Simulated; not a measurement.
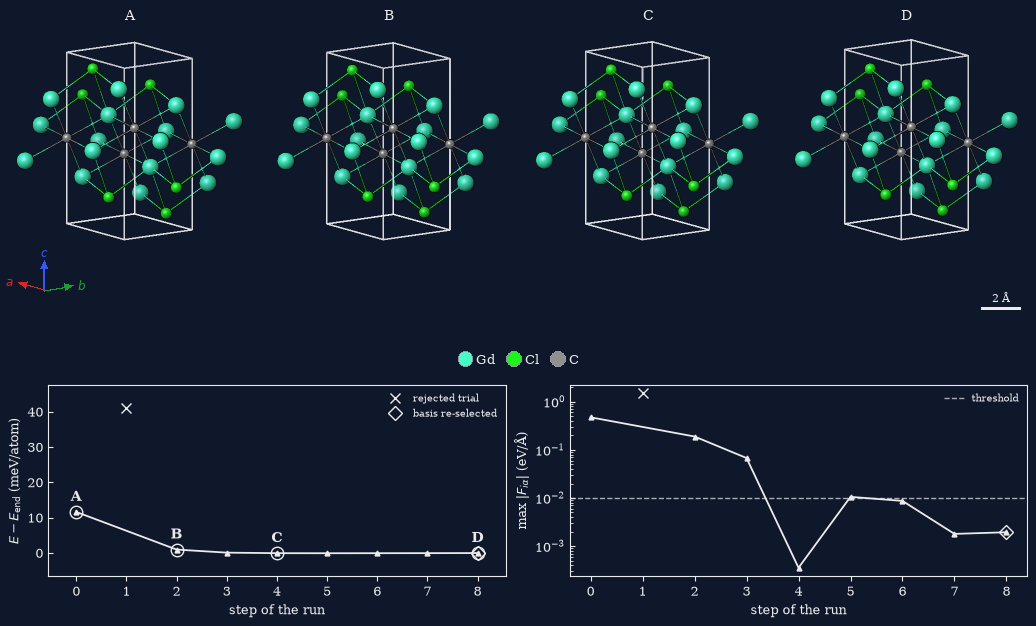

Frames of a relaxation of crystalline Gd2CCl2 (set up in P-3m1), marked on the history of the run. Style: ball-and-stick. Shown: the cell of the calculation, from a free direction.

The run lets cell and atoms move.

The calculation used Kohn-Sham DFT of a periodic cell, PBEsol, built-in PAW.

Input file:
```yaml
crystal:
  lattice:
    - [3.7633, 0.0, 0.0]
    - [-1.88165, 3.2591134021, 0.0]
    - [0.0, 0.0, 9.4593]
  atoms:
    - { symbol: Gd, position: [0.6666666667, 0.3333333333, 0.64525], spin: 7.0 }
    - { symbol: Gd, position: [0.3333333333, 0.6666666667, 0.35475], spin: 7.0 }
    - { symbol: Cl, position: [0.6666666667, 0.3333333333, 0.1657] }
    - { symbol: Cl, position: [0.3333333333, 0.6666666667, 0.8343] }
    - { symbol: C, position: [0.0, 0.0, 0.5] }
hamiltonian:
  xc: pbesol
  pseudopotentials: { kind: paw }
magnetization:
  spin_polarized: true
kpoints:
  mp_grid: { grid: [8, 8, 3] }
scf:
  occupations: { method: fermi_dirac, width: 0.05 }
output:
  forces: true
  stress: true
  eigenvalues: true
relax:
  f_tol: 0.01
  max_steps: 40
  cell: { stress_tol: 0.05 }
```

Command:
```bash
dft run input.yaml --threads 2 --pin off --max-ram 5632MiB --backend cpu --events-out ev --progress --plain --runs-dir out
```

Describe the path.

Answer. Over 6 accepted moves (8 points after the start) the energy falls by 11.6 meV per atom. The largest force component goes from 0.47 to 0.0019 eV/Å. Pressure: −3.03 GPa at the start and 0.00 GPa at the end. The line search rejected the trial step at point 1 of the run, counted from 0. At 1 point the geometry stayed and the basis and grid were re-selected for the new cell (energy shift of less than 0.05 meV per atom at most each time). The largest moves relative to the cell, 0.12 Å, are those of Cl atoms. Largest moves by element: Cl 0.12 Å, Gd 0.04 Å. C stays in place. Cell: a = b 3.763 → 3.720 Å (−1.2 %), c 9.459 → 9.622 Å (+1.7 %). Volume −0.6 %. Near-neighbour distances that change, for instance: Cl–Gd 2.814 → 2.759 Å, Gd–Gd 3.503 → 3.469 Å, C–Gd 2.571 → 2.543 Å. The space group stays P-3m1 (No. 164). At step 1 the optimiser overshot: the energy rose above the start, and later steps came back. Cost: 76 s on 2 threads of Arm Neoverse V2 (shared host), peak memory 0.53 GiB. From step 0 to 2: Cl atoms move most (0.05 Å), volume −3.3 %, energy −10.7 meV per atom. From step 2 to 4: Cl atoms move most (0.04 Å), volume +1.7 %, energy −1.0 meV per atom. From step 4 to 8: Cl atoms move most (0.03 Å), volume +1.1 %, energy +0.0 meV per atom.

Limits of the set-up: layers or molecules are held without a dispersion correction, so any spacing between them is unreliable.
